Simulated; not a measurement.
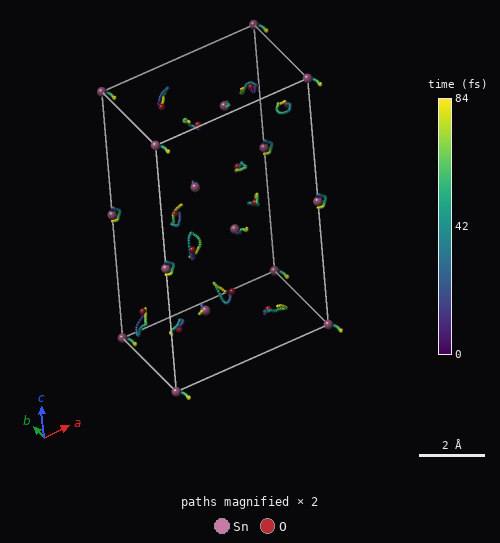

A Born-Oppenheimer molecular dynamics run of an 18-atom cell of SnO2 (set up in Pnnm), 84 fs long. Dots mark each atom's position at evenly spaced times, coloured by time; spheres stand at the starting positions. The excursions are magnified 2 times. Seen slightly off an axis in the simulation cell.

Computed with DFT PBEsol, scalar-relativistic, plane waves, PAW. Settings: plane-wave cutoff 420 eV; k-point mesh 2 × 2 × 2; Fermi-Dirac smearing 0.103 eV; volume 1.04 times that of the reference crystal; Langevin thermostat (NVT); set temperature 1200 K; time step 2 fs; friction 0.05 per fs.

How do the atoms move?

In the second half of the run the atoms are, in the root-mean-square, this far from where they began (common drift taken out): O 0.19 Å, Sn 0.12 Å. The run lasts only 84 fs, too short to tell vibration from diffusion. Over the second half the temperature averages 1132 K (spread ±127 K). The potential energy in the second half lies on average 106 meV per atom above the first frame. The mean pressure there is −8.7 GPa.

The PBEsol dynamics run behind this (18 atoms in its input) took 2.3 min on 4 threads (processor not recorded). Command: `dft run input.yaml --threads 4 --pin off --max-ram 5120MiB --backend cpu --events-out ev --progress --plain --runs-dir out`. The program was a development build.
